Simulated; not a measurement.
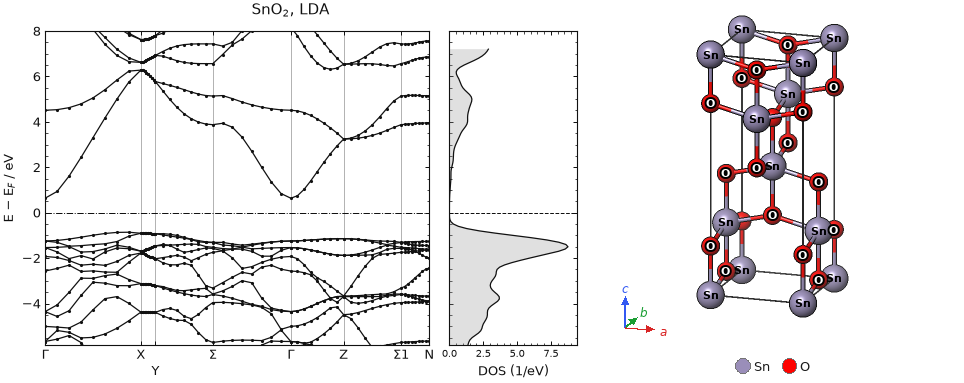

Band structure and density of states, beside the structure. Energies are counted from the Fermi level. The path runs straight from each named point to the next. The DOS curve is built from the levels of the k mesh with Gaussians 0.55 eV wide, which also blur the band edges; ripples of that width can come from the mesh.

Input of the run:

```yaml
crystal:
  lattice:
    - [-2.0000686112, 2.0000686112, 5.1236788559]
    - [2.0000686112, -2.0000686112, 5.1236788559]
    - [2.0000686112, 2.0000686112, -5.1236788559]
  atoms:
    - { symbol: Sn, position: [0.0, 0.0, 0.0] }
    - { symbol: Sn, position: [0.75, 0.25, 0.5] }
    - { symbol: O, position: [0.54652259, 0.04652259, 0.5] }
    - { symbol: O, position: [0.20347741, 0.20347741, 0.0] }
    - { symbol: O, position: [0.95347741, 0.45347741, 0.5] }
    - { symbol: O, position: [0.79652259, 0.79652259, 0.0] }
kpoints:
  mp_grid: { grid: [9, 9, 9] }
  band_path:
    path:
      - [0.0, 0.0, 0.0]
      - [-0.5, 0.5, 0.0]
      - [-0.5, 0.5, -0.0761896521]
      - [-0.2880948261, 0.2880948261, -0.2880948261]
      - [0.0, 0.0, 0.0]
      - [0.5, 0.5, -0.5]
      - [0.2880948261, 0.7119051739, -0.7119051739]
      - [0.0, 0.5, -0.5]
    npoints: 8
scf:
  occupations: { method: fermi_dirac, width: 0.05 }
hamiltonian:
  xc: lda
  pseudopotentials: { kind: all_electron, lapw: { basis_error: 0.002 } }
output:
  forces: true
  stress: true
  eigenvalues: true
```

System: SnO2, space group I4_1/amd, 6 atoms in the primitive cell.

Method: LDA, all-electron LAPW, no spin polarisation, no spin-orbit coupling, 9×9×9 k mesh, Fermi-Dirac smearing of 0.05 eV.

**Metal, semiconductor or insulator, and what is the gap?**

The material is gapped. The gap along this path is 1.50 eV and indirect, from the valence-band top between Γ and X to the conduction-band bottom at Γ; the smallest direct gap is 1.88 eV, at Γ. At X the top valence band lies only 0.05 eV lower.

LDA, GGA and most meta-GGA functionals understate gaps. The cell is at −4 GPa in this functional. The usual form of SnO2 is rutile. In reduced coordinates of the cell that was run, X is (−0.5, 0.5, 0), Y is (−0.5, 0.5, −0.076), Σ is (−0.288, 0.288, −0.288), Z is (0.5, 0.5, −0.5), Σ1 is (0.288, 0.712, −0.712) and N is (0, 0.5, −0.5).

The LDA band structure behind this (6 atoms in its input) needed 30 s of wall time on 4 threads of Intel Xeon Platinum 8488C (Sapphire Rapids), with a peak memory of 1.1 GiB. Command: `dft run input.yaml --threads 4 --pin off --max-ram 12288MiB --backend cpu --events-out ev --progress --plain --runs-dir out`. The host was shared, and the program was a development build.
